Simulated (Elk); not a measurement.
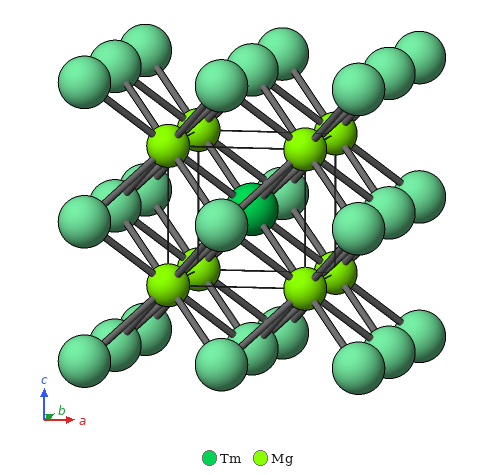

Drawn in the ball-and-stick manner and seen slightly off an axis. Atoms at the boundary of the conventional unit cell (the box) are drawn once for each face, edge or corner they touch. Outside the box, the atoms bonded to those within are drawn, in fainter colours. Cell: a = 3.747 Å, b = 3.747 Å, c = 3.747 Å, α = 90.00°, β = 90.00°, γ = 90.00°.

It has the composition TmMg. The symmetry is that of Pm-3m (No. 221), on a primitive cubic lattice. Among the common structure types it is caesium chloride (CsCl, B2) type. In the cell are 1 Tm, 1 Mg, which makes 1 formula unit. Tm is coordinated by eight Mg in a cubic arrangement at about 3.2 Å. Each Mg has eight Tm in a cubic arrangement at about 3.2 Å. The bonds build a three-dimensional framework.

Origin of the cell: a structure listed in the Materials Project. Earlier steps of the study may have refined or changed the cell and positions. An electronic-structure calculation with Elk was run on it.

The Elk run behind this (2 atoms in its input) took 8.8 min of wall time on one thread (processor not recorded). Launch command: `OMP_NUM_THREADS=1 elk`.
